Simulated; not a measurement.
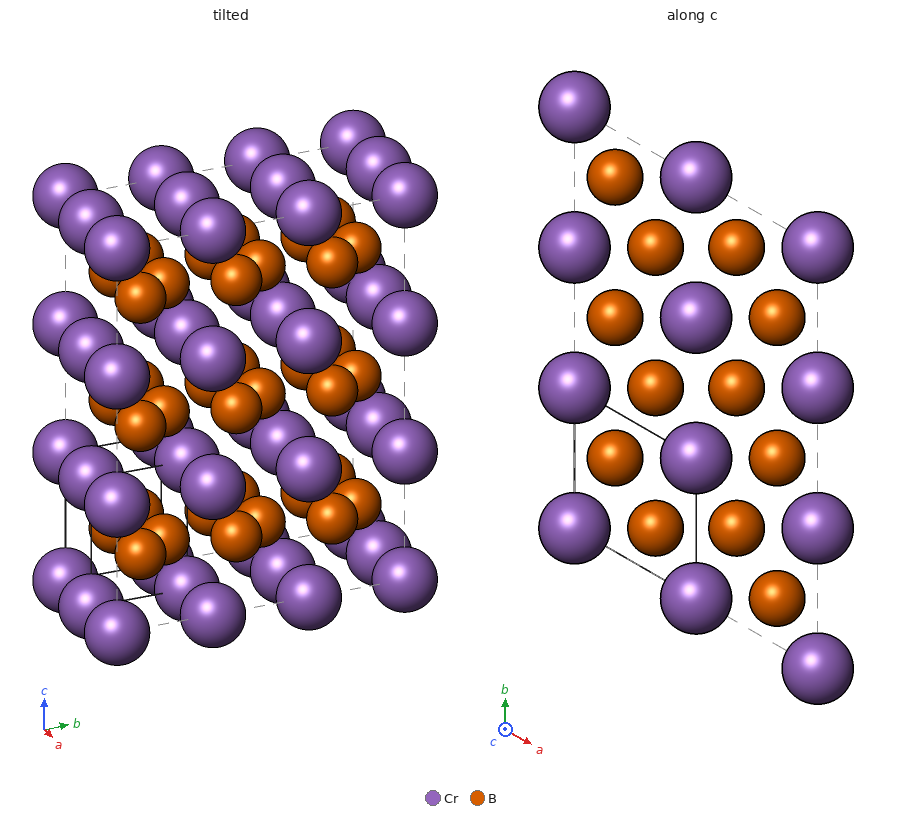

Spheres-only drawing of the structure, looking slightly off an axis and along the c axis. The solid box is one conventional unit cell, and 2×3×3 cells are shown.

It has the composition CrB$_{2}$. Its lattice is primitive hexagonal, its space group P6/mmm (No. 191). Among the common structure types it is AlB₂ type. It has 3 atoms to the cell (1 Cr, 2 B). Cr is linked to twelve B. The B atoms are each bonded to six Cr and three B. Some metal-metal contacts may not be counted.

Starting structure: a structure as deposited in the Crystallography Open Database. Earlier steps of the study may have refined or changed the cell and positions. It was run through an electronic-structure code as a DFT input.

Time and hardware: the PBE phonon run behind this took 64 min (wall time) on one thread of Intel Xeon at 2.7 GHz, with a peak memory of 2 GiB. The host was shared with other jobs. The program was a development build.
